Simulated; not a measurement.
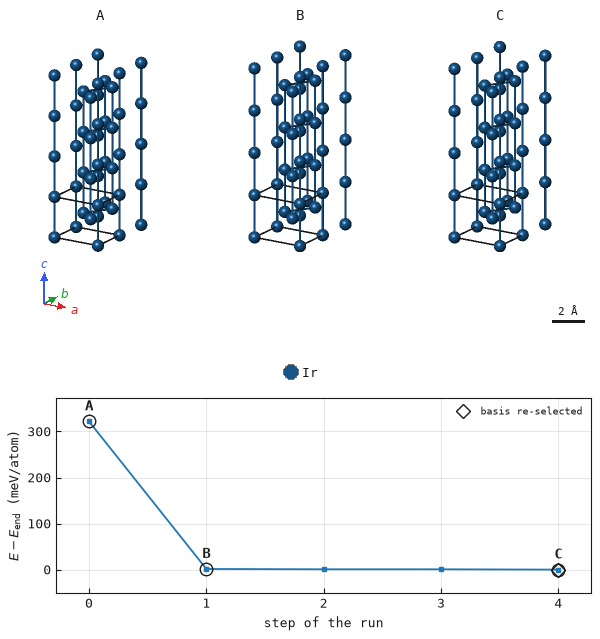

Frames of a relaxation of solid Ir (a generated structure, set up in P6/mmm) (coarse preliminary run), marked on the history of the run. A ball-and-stick model of the cell of the calculation, repeated 1 × 2 × 4 with one cell outlined, seen slightly off an axis.

Case: Ti → Ir on all its sites, cell and atoms relaxed.

Level of theory: DFT PBEsol, scalar-relativistic, plane waves, PAW. (plane-wave cutoff 420 eV; k-point mesh 6 × 6 × 8; occupations gaussian; smearing width 0.1 eV; no spin polarisation; cell and atoms relaxed; force threshold 0.05 eV/Å; at most 60 steps)

**Describe the path.**

After 3 accepted moves (4 points after the start) the energy has fallen by 322 meV per atom. All forces vanish by symmetry, so only the cell relaxes. Pressure: 65.69 GPa at the start and 0.04 GPa at the end. At 1 point the geometry stayed and the basis and grid were re-selected for the new cell (energy shift of 0.7 meV per atom at most each time). No atom moves by more than 0.005 Å relative to the cell. Cell: a = b 4.140 → 4.334 Å (+4.7 %), c 2.566 → 2.670 Å (+4.0 %). Volume +14.0 %. Some distances before and after: Ir–Ir 2.713 → 2.836 Å, Ir–Ir 2.390 → 2.502 Å, Ir–Ir 2.566 → 2.670 Å. The space group stays P6/mmm (No. 191). Energy changes below include the shifts from bases selected anew. From step 0 to 1: volume +14.7 %, energy −320 meV per atom. From step 1 to 4: volume −0.6 %, energy −1.4 meV per atom.

```csv
step,"E − E(0), meV/atom","pressure, GPa","volume, Å³/atom",note
0,0.00,65.69,12.700,
1,-320.37,-2.24,14.567,
2,-321.03,-0.51,14.496,
3,-321.08,0.01,14.475,
4,-321.78,0.04,14.475,"same geometry, new basis"
```

The PBEsol cell relaxation behind this (3 atoms in its input) took 13 s of wall time on one thread of virtual AMD Turin (Zen 5), with a peak memory of 0.37 GiB. The command was `dft run input.yaml --threads 1 --pin off --max-ram 2560MiB --backend cpu --events-out ev --progress --plain --runs-dir out`. The host was shared with other jobs. The program was a development build.
